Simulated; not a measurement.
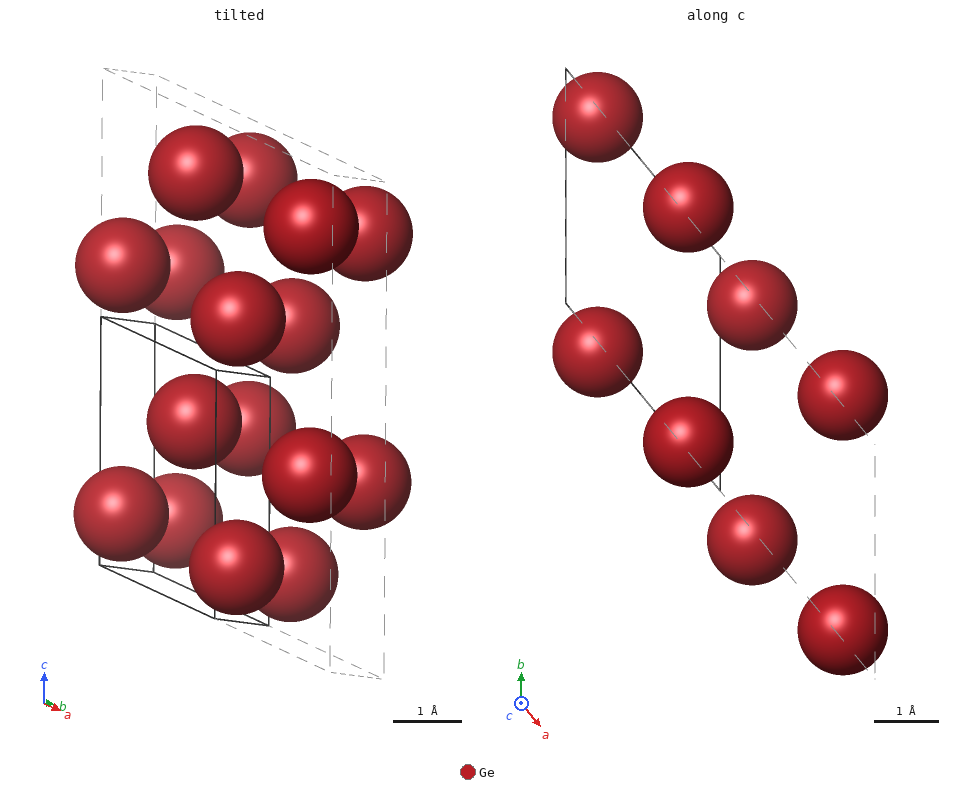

The crystal in a spheres-only representation, seen slightly off an axis and along the c axis. 2×1×2 cells are drawn; the solid outline is the simulation cell.

The calculation's input:
```yaml
crystal:
  lattice:
    - [-2.3106274915, 2.7133968582, 1.3527562753]
    - [2.3106274915, -2.7133968582, 1.3527562753]
    - [2.3106274915, 2.7133968582, -1.3527562753]
  atoms:
    - { symbol: Ge, position: [0.2068205967, 0.9568205967, 0.25] }
    - { symbol: Ge, position: [0.7931794033, 0.0431794033, 0.75] }
basis:
  ecutwfc: 420
kpoints:
  mp_grid: { grid: [16, 16, 16] }
hamiltonian:
  xc: pbesol
scf:
  occupations: { method: gaussian, width: 0.1 }
output:
  forces: true
  stress: true
  eigenvalues: true
```
Run as:
```sh
dft run input.yaml --threads 1 --pin off --max-ram 1331MiB --backend cpu --events-out ev --progress --plain --runs-dir out
```

Method used: DFT PBEsol, scalar-relativistic, plane waves, PAW. It ran with a 420 eV plane-wave basis, k-grid 16×16×16, Gaussian smearing of 0.1 eV, no spin polarisation.

What is the electronic character?

No gap: in this calculation bands cross the Fermi level.

How far is the cell from zero pressure?

The computed pressure is 9.0 GPa (compressed: it would expand). The stress isn't hydrostatic: its largest component is 17.3 GPa in size.

It derives from a structure listed in the Materials Project. The cell was then strained or its atoms displaced on purpose. The program was used for an electronic-structure calculation on it.

At this level of theory the cell isn't at rest (compressed, at 9 GPa), so its distances can differ from those at equilibrium, the more so the softer the solid.

Run time: the PBEsol single point behind this (2 atoms in its input) took 19 s (wall time) on one thread (processor not recorded). The program was a development build.
